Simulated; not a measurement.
# Single-point calculation of Ta₁₆H₃N (part 2 of 2)

Ta₁₆H₃N (slab, 20 atoms in the cell); DFT PBE+D3(BJ), scalar-relativistic, plane waves, PAW, no spin polarisation; cutoff 420 eV, 3×3×1 k-mesh, Gaussian smearing of 0.1 eV. The structure derives from an entry of the Crystallography Open Database. It belongs to a series of runs on one base structure; here: the whole at its places in the relaxed adsorbed structure.

Geometry of the input (Å; fractional positions):
```
5.9137  0.0000  0.0000
0.0000  5.9137  0.0000
0.0000  0.0000  24.6656
Ta 0.2500  0.2500  0.3243
Ta 0.2500  0.7500  0.3243
Ta 0.7500  0.2500  0.3243
Ta 0.7500  0.7500  0.3243
Ta 0.5000  0.5000  0.4091
Ta 0.5000  0.0000  0.4091
Ta 0.0000  0.5000  0.4091
Ta 0.0000  0.0000  0.4091
Ta 0.7491  0.7998  0.4977
Ta 0.7441  0.2954  0.5016
Ta 0.2409  0.7012  0.4996
Ta 0.2425  0.2004  0.4995
Ta -0.0066  0.0488  0.5891
Ta -0.0675  0.5651  0.5805
Ta 0.4926  -0.0459  0.5791
Ta 0.4307  0.4498  0.5817
N  -0.0142  0.1068  0.6809
H  -0.1654  0.1779  0.6919
H  0.0037  -0.0458  0.7001
H  0.1157  0.2120  0.6919
```

**The program's output, continued**
```
  k-point 1: bands = ["-63.6829", "-63.6652", "-63.6600", "-63.6459", "-63.6304", "-63.4488", "-63.4319", "-63.3577", "-63.3418", "-63.3223", "-63.3025", "-63.2463", "-63.1608", "-63.1134", "-63.0880", "-62.9900", "-30.4865", "-30.4412", "-30.4120", "-30.4018", "-30.3944", "-30.3765", "-30.3567", "-30.3474", "-30.3247", "-30.2888", "-30.2519", "-30.2215", "-30.2006", "-30.1858", "-30.1831", "-30.0811", "-30.0558", "-30.0334", "-30.0009", "-29.9821", "-29.9470", "-29.9220", "-29.9048", "-29.8816", "-29.8672", "-29.8621", "-29.8295", "-29.8252", "-29.8109", "-29.7798", "-29.7618", "-29.7162", "-29.6982", "-29.6699", "-29.6565", "-29.6017", "-29.5864", "-29.5549", "-29.5445", "-29.5156", "-29.4661", "-29.4346", "-29.4147", "-29.3918", "-29.3742", "-29.3552", "-29.2630", "-29.2545", "-14.9864", "-5.2216", "-5.1810", "-2.6091", "-1.7426", "-1.1346", "-0.9333", "-0.1677", "0.1896", "0.5234", "0.6474", "0.6624", "0.6907", "0.7920", "0.8819", "1.3372", "1.3670", "1.4388", "1.5178", "1.5804", "1.8134", "1.8947", "2.0136", "2.3068", "2.3882", "2.5307", "2.5837", "2.6682", "2.7521", "3.1971", "3.2362", "3.3038", "3.3631", "3.4216", "3.5302", "3.5674", "3.6597", "3.7027", "3.8184", "3.8930", "3.9393", "4.1423", "4.1900", "4.3288", "4.4264", "4.4880", "4.6276", "4.7965", "4.8830", "4.9868", "5.0479", "5.1809", "5.2826", "5.3763", "5.4851", "5.5080", "5.6512", "5.7337", "5.7727", "5.8173", "5.9000", "6.0423", "6.1201", "6.3217", "6.3799", "6.4544"]
  k-point 2: bands = ["-63.6831", "-63.6645", "-63.6598", "-63.6466", "-63.6301", "-63.4569", "-63.4237", "-63.3572", "-63.3425", "-63.3218", "-63.3030", "-63.2473", "-63.1588", "-63.1198", "-63.0827", "-62.9900", "-30.4879", "-30.4418", "-30.4060", "-30.4011", "-30.3937", "-30.3737", "-30.3610", "-30.3443", "-30.3312", "-30.3112", "-30.2787", "-30.2425", "-30.2378", "-30.1902", "-30.1834", "-30.0810", "-30.0356", "-30.0291", "-30.0071", "-29.9821", "-29.9487", "-29.9368", "-29.9076", "-29.8947", "-29.8683", "-29.8282", "-29.8251", "-29.8227", "-29.8039", "-29.7705", "-29.7435", "-29.7155", "-29.6964", "-29.6723", "-29.6610", "-29.6153", "-29.5819", "-29.5606", "-29.5475", "-29.5098", "-29.4713", "-29.4446", "-29.4219", "-29.3726", "-29.3671", "-29.2989", "-29.2567", "-29.2399", "-14.9864", "-5.2078", "-5.1963", "-2.6112", "-1.7486", "-1.1594", "-0.9367", "-0.2225", "0.1839", "0.3902", "0.5338", "0.5824", "0.6688", "0.7334", "0.9891", "1.1965", "1.2983", "1.3833", "1.4314", "1.5397", "1.7437", "1.8373", "1.9771", "2.1922", "2.3160", "2.3543", "2.5429", "2.7126", "2.8357", "3.0725", "3.1352", "3.1883", "3.2515", "3.3831", "3.5452", "3.5985", "3.6591", "3.7465", "3.7993", "3.8178", "3.9579", "4.1641", "4.2412", "4.3676", "4.4247", "4.5795", "4.6939", "4.8311", "4.8834", "4.9875", "5.1141", "5.2535", "5.4057", "5.4862", "5.5673", "5.6162", "5.7595", "5.8322", "5.8498", "5.9733", "5.9966", "6.1222", "6.2195", "6.4011", "6.4686", "6.5464"]
  k-point 4: bands = ["-63.6748", "-63.6597", "-63.6595", "-63.6518", "-63.6383", "-63.4487", "-63.4319", "-63.3500", "-63.3386", "-63.3267", "-63.3092", "-63.2473", "-63.1586", "-63.1152", "-63.0873", "-62.9908", "-30.3736", "-30.3686", "-30.3631", "-30.3551", "-30.3440", "-30.3339", "-30.3216", "-30.3070", "-30.2725", "-30.2582", "-30.2292", "-30.2189", "-30.1930", "-30.1806", "-30.1409", "-30.0755", "-30.0567", "-30.0302", "-30.0141", "-30.0105", "-29.9994", "-29.9616", "-29.9491", "-29.9355", "-29.9237", "-29.8947", "-29.8528", "-29.8297", "-29.8035", "-29.7848", "-29.7685", "-29.7248", "-29.6983", "-29.6922", "-29.6778", "-29.6711", "-29.6240", "-29.6040", "-29.5702", "-29.5029", "-29.4723", "-29.4494", "-29.4323", "-29.4046", "-29.3949", "-29.3576", "-29.2990", "-29.2494", "-14.9858", "-5.2196", "-5.1949", "-2.0015", "-1.5850", "-0.6112", "-0.4580", "-0.3623", "0.2816", "0.3966", "0.5126", "0.8215", "1.1431", "1.1811", "1.3553", "1.3946", "1.4987", "1.7108", "1.9030", "1.9302", "2.0676", "2.0995", "2.1417", "2.2326", "2.3573", "2.4686", "2.7068", "2.7241", "2.8488", "2.9117", "2.9795", "3.0701", "3.1025", "3.2377", "3.3193", "3.3633", "3.4135", "3.5861", "3.7625", "3.7849", "3.8601", "3.9066", "4.1218", "4.3272", "4.4338", "4.4765", "4.4982", "4.6217", "4.7205", "4.7337", "4.8139", "4.8943", "5.0825", "5.1778", "5.1994", "5.3914", "5.5985", "5.6733", "5.7989", "5.8431", "5.9711", "6.0341", "6.1134", "6.1216", "6.1899", "6.2831"]
```

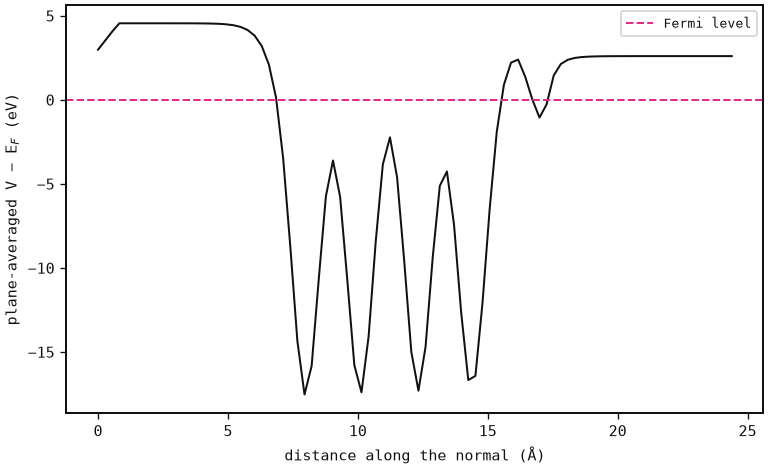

Plane average of the electrostatic potential energy of an electron across the cell, from the Fermi level. The vacuum level lies 2.60 eV above the Fermi level on the upper side and 4.55 eV on the lower.

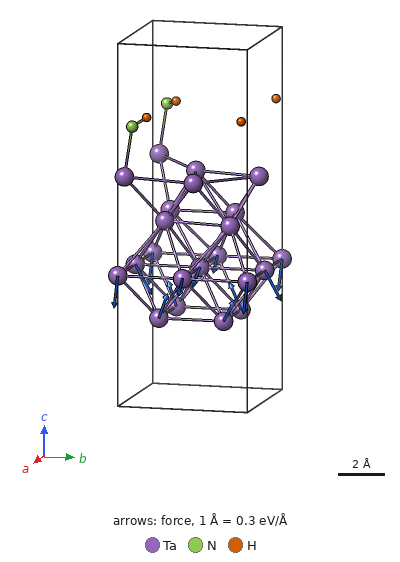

Forces on the atoms as blue arrows (ball-and-stick view of the cell of the calculation, with the vacuum cut short, seen slightly off an axis); the smallest are left out. The largest act on Ta6 (0.47 eV/Å); Ta8 (0.44 eV/Å); Ta2 (0.41 eV/Å); Ta3 (0.39 eV/Å), among others. Atoms are counted from 1 in the order of the input and aren't labelled in the picture. The geometry is not a stationary point of this energy.

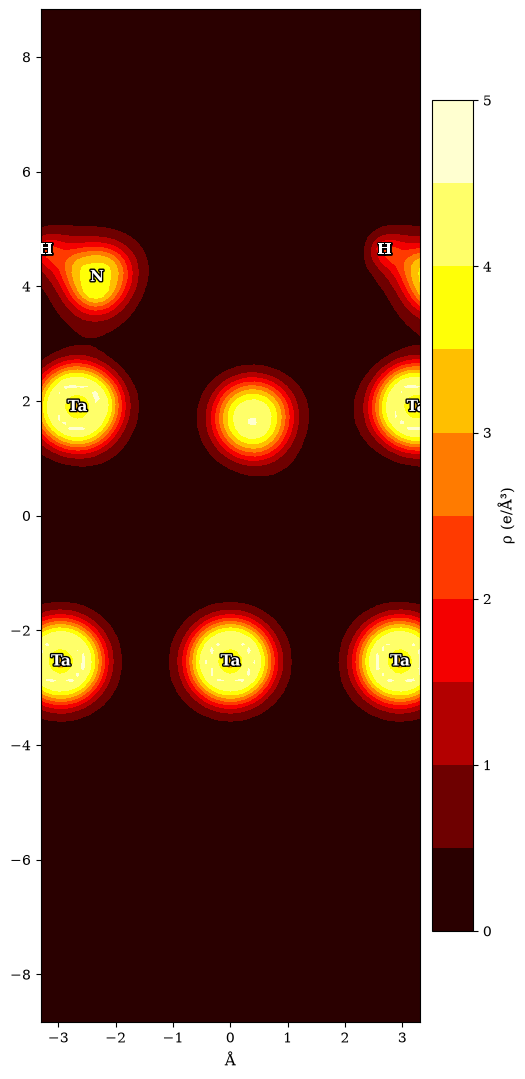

Valence charge density (pseudo) on the (100) plane of the calculation cell, a cut from vacuum to vacuum. N–H (1.02 Å): the density is about 2.9 e/Å³ at the midpoint. Ta–N (2.29 Å): ρ at the midpoint is about 0.48 e/Å³. The density dies away to nearly zero in the vacuum. The plotted fields are those of the smooth pseudo-waves, so they aren't physical inside the PAW spheres.

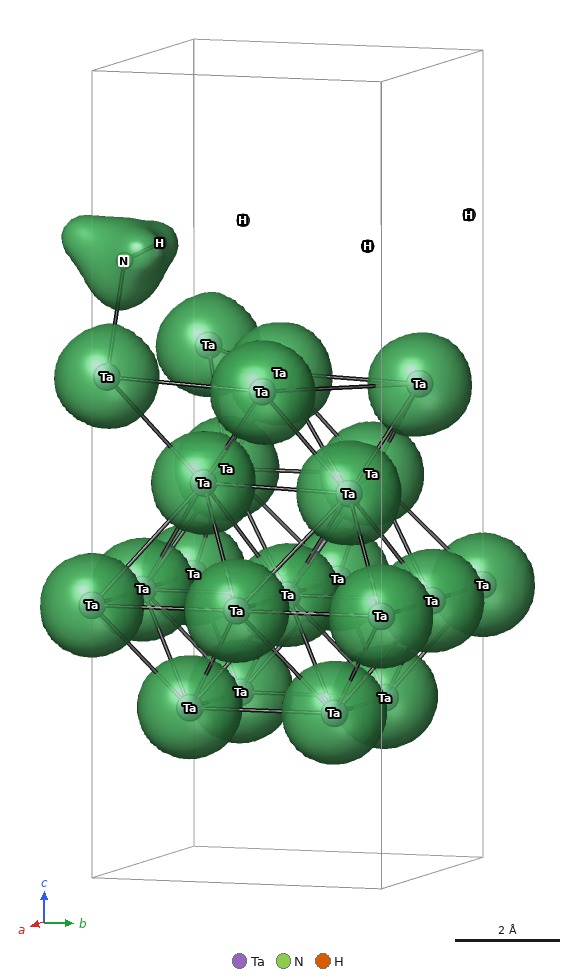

Isosurface of the valence electron density at 0.6 e/Å³ (green), seen slightly off an axis. Sticks mark near contacts. At this value the density breaks into separate islands; it holds about 70 % of the electrons treated as valence (semicore included). It is pinched off along the Ta–N (2.29 Å), Ta–Ta (2.68 Å) and Ta–Ta (2.74 Å) contacts. On the grid the lowest density along these lines, outside the cores, is 2.2 e/Å³ (N–H, 1.02 Å), 0.48 e/Å³ (Ta–N, 2.29 Å), 0.42 e/Å³ (Ta–Ta, 2.68 Å) and 0.37 e/Å³ (Ta–Ta, 2.74 Å).

**Results in brief**

- outcome: converged
- electrons treated: 216
- free energy: −159343.3945 eV
- work function, top face: 2.60 eV
- work function, bottom face: 4.55 eV
- Fermi energy: 4.386 eV
- gap on the k-point mesh: none (metallic)
- work function (upper face): 2.60 eV
- largest force (length of the vector): 0.471 eV/Å
- wall time: 8.3 s (CPU time 32 s)
- peak memory: 2.2 GiB

**Remarks**

Spin–orbit coupling is left out, which matters for Ta.

Hardware: 4 threads of Intel Xeon 6975P-C (Granite Rapids). The host was shared, and the program was a development build.
